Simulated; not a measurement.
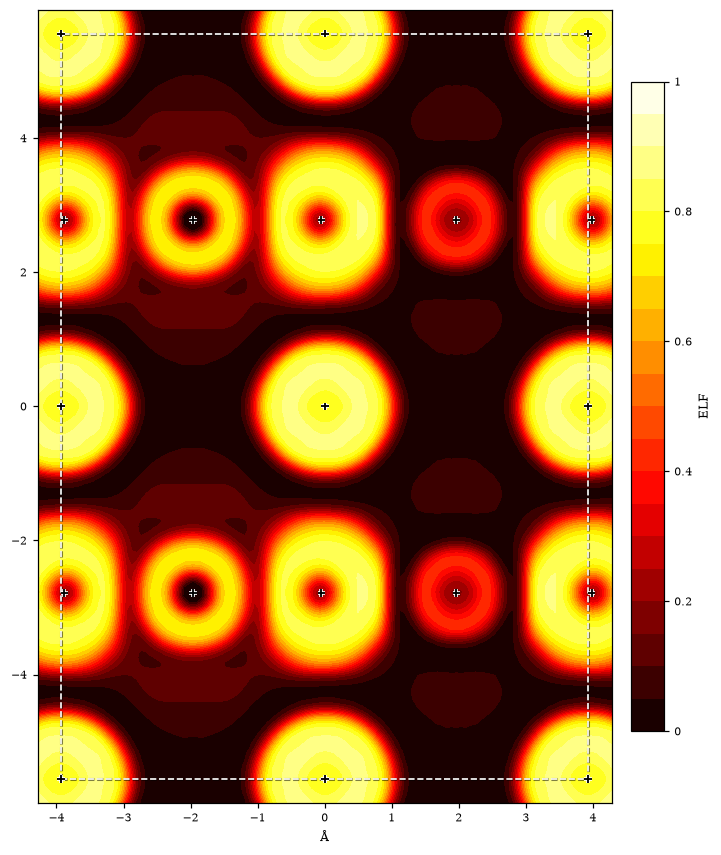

The electron localisation function on a plane through atoms (crosses mark nuclei in the plane).

Method: DFT PBE, scalar-relativistic, plane waves, PAW.

Candidates:
A. Gd4Lu3NbAl16 (cell with a defect), a = 7.83 Å, b = 7.83 Å, c = 7.83 Å, α = 90.00°, β = 90.00°, γ = 90.00°. Spin-polarised.
B. La2PdO4, a = 5.78 Å, b = 6.96 Å, c = 9.14 Å, α = 82.45°, β = 71.57°, γ = 65.46°. Space group I4/mmm.
C. Ca2MgWO6, a = 7.86 Å, b = 7.86 Å, c = 7.86 Å, α = 90.00°, β = 90.00°, γ = 90.00°. Space group Fm-3m.

Q: Which system is this?

A: Candidate C: Ca2MgWO6 on the (110) plane of the conventional cell, which holds Ca, Mg, O and W. W–O (1.92 Å): the ELF peaks at about 0.80 in the valence shell of O, 0.6 Å from its nucleus, and drops to about 0.25 between the two atoms. Mg–O (2.01 Å): the ELF peaks at about 0.85 in the valence shell of O, 0.6 Å from its nucleus, and is about 0.30 at the midpoint (a largely ionic contact).

Run times: 3 timed runs behind this (inputs of 10 to 24 atoms) took 1.8 s to 1.9 min of wall time each, on 8 threads of various AMD EPYC and Intel Xeon processors. The hosts were shared with other jobs. The program was a development build.
